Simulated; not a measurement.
# Calculations on GaN

### Relaxation

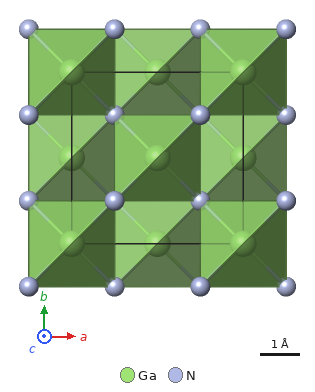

A crystal of GaN (set up in F-43m), before the relaxation. The picture is a polyhedral view of the conventional cell (4 times the calculation's cell), seen along the c axis. Lengths and directions refer to the drawn axes.

The calculation used DFT LDA, scalar-relativistic, plane waves, PAW.

Input file:
```yaml
crystal:
  lattice:
    - [0.0, 2.2535006075, 2.2535006075]
    - [2.2535006075, 0.0, 2.2535006075]
    - [2.2535006075, 2.2535006075, 0.0]
  atoms:
    - { symbol: Ga, position: [0.0, 0.0, 0.0] }
    - { symbol: "N", position: [0.75, 0.75, 0.75] }
basis:
  ecutwfc: 420
kpoints:
  mp_grid: { grid: [10, 10, 10] }
hamiltonian:
  xc: lda
scf:
  occupations: { method: gaussian, width: 0.02 }
output:
  forces: true
  stress: true
  eigenvalues: true
relax:
  adjacent_minimum: "off"
  f_tol: 0.005
  max_steps: 80
  cell: { stress_tol: 0.05 }
```

Command:
```bash
dft run input.yaml --threads 1 --pin off --max-ram 3072MiB --backend cpu --events-out ev --progress --plain --runs-dir out
```

Where does the relaxation end?

The energy falls by 8.2 meV per atom in 4 accepted moves (6 points after the start). All forces vanish by symmetry, so only the cell relaxes. The pressure goes from −6.49 to 0.00 GPa. The SCF was repeated twice at an unchanged geometry on a basis and grid sized afresh for the cell, which shifted the energy by 1.3 meV per atom at most. The atoms keep their places relative to the cell (all moves are under 0.005 Å). The volume changes by −3.4 %, with a = b = c 4.507 → 4.455 Å (−1.1 %). Among the contacts that change: Ga1–N2 1.952 → 1.929 Å. The space group stays F-43m (No. 216). Cost: 43 s on 1 thread of Intel(R) Xeon(R) Processor @ 2.50GHz (Skylake/Cascade Lake), with other jobs on the host, peak memory 0.32 GiB.

Step by step:

| step | E − E(0), meV/atom | pressure, GPa | volume, Å³/atom | note |
| --- | --- | --- | --- | --- |
| 0 | 0.00 | -6.49 | 11.444 |  |
| 1 | -7.63 | -2.64 | 11.211 |  |
| 2 | -9.49 | 0.15 | 11.056 |  |
| 3 | -9.46 | 0.00 | 11.064 |  |
| 4 | -8.18 | -0.17 | 11.064 | same geometry, new basis |
| 5 | -8.22 | 0.00 | 11.055 |  |
| 6 | -8.17 | 0.00 | 11.055 | same geometry, new basis |

After the run, drawn alike:

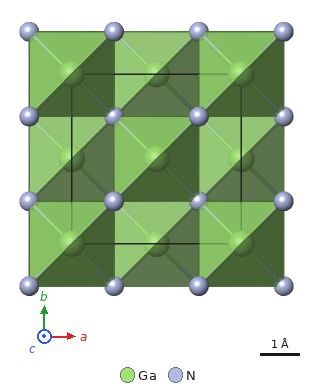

### Relaxation

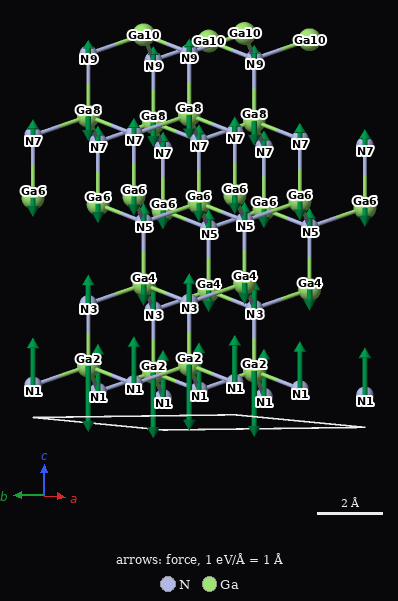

Starting geometry of a slab of composition GaN (cut from the F-43m phase) with the computed forces as green arrows. A ball-and-stick model of the 2 × 2 repeat of the cell, outlined in the plane, without the vacuum, seen from a free direction.

Case: (1 1 1) slab, atoms relaxed. The slab is the (1 1 1) face of GaN.

These are results of an electronic-structure code, DFT PBEsol, scalar-relativistic, plane waves, PAW, not measurements. (plane-wave cutoff 420 eV; k-point mesh 9 × 9 × 1; occupations gaussian; smearing width 0.05 eV; no spin polarisation; dipole correction; atoms relaxed in a fixed cell; force threshold 0.02 eV/Å; at most 60 steps)

Question: Is this structure relaxed? If not, where do the atoms go?

Answer: It isn't relaxed: the largest force vector, on Ga2, is 2.06 eV/Å. The atoms end up moving mostly along the starting forces (cosine between the two patterns 0.90). After 6 geometry steps the energy has fallen by 0.318 eV per cell of the calculation. The largest force component goes from 2.1 to 0.0084 eV/Å. N1 moves most relative to the structure's centre: 0.19 Å along the normal (+c). Largest moves by element: N 0.19 Å, Ga 0.11 Å. The lattice vectors keep their values. Among the contacts that change: Ga2–N3 1.948 → 2.092 Å, Ga8–N9 1.948 → 2.045 Å, Ga4–N5 1.948 → 2.027 Å, N1–Ga2 1.948 → 1.870 Å. Bond angles that change, for instance: N1–Ga2–N3 109.5° → 100.9°, N1–Ga2–N1 109.5° → 116.5°, Ga2–N1–Ga2 109.5° → 116.5°. The run took 6.6 min on 1 thread of Intel(R) Xeon(R) Processor @ 2.50GHz (Skylake/Cascade Lake), with other jobs on the host, peak memory 0.51 GiB.

### A change

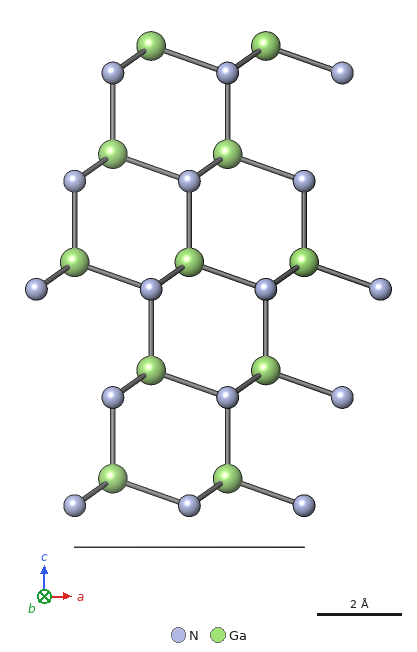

This is a (1 1 1) slab of GaN as cut from the relaxed bulk. A ball-and-stick model of the 2 × 2 repeat of the cell, outlined in the plane, without the vacuum, seen along the b axis.

All numbers below come from an electronic-structure code, DFT PBEsol, scalar-relativistic, plane waves, PAW. Settings: plane-wave cutoff 420 eV; occupations gaussian; no spin polarisation. The k-mesh is chosen for each cell (10×10×10, 9×9×1). Smearing widths differ between the runs.

The variant: The atoms of the slab are relaxed at the bulk's in-plane cell.

### Predict the response.

The surface energy (mean of the two faces) falls from 3.40 to 3.11 J/m². The top spacing, between the Ga and N planes, goes from 0.65 to 0.60 Å (−8.2 %), the bottom one (N to Ga) from 0.65 to 0.35 Å (−45.7 %). The lattice vectors keep their values. An N atom moves most relative to the structure's centre: 0.19 Å along the normal (+c). Largest moves by element: N 0.19 Å, Ga 0.11 Å. Some distances before and after: Ga–N 1.948 → 1.870 to 2.092 Å.

The changed structure in the same view:

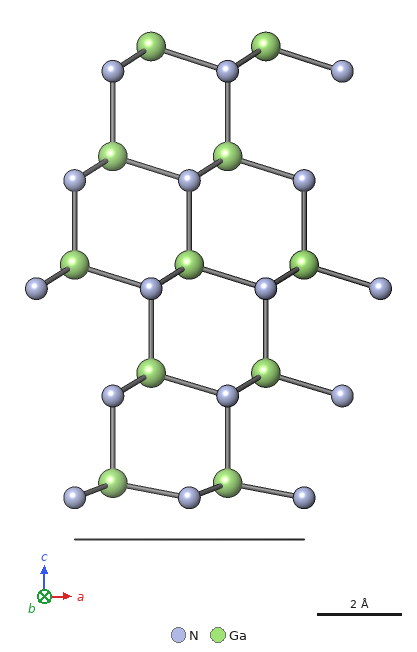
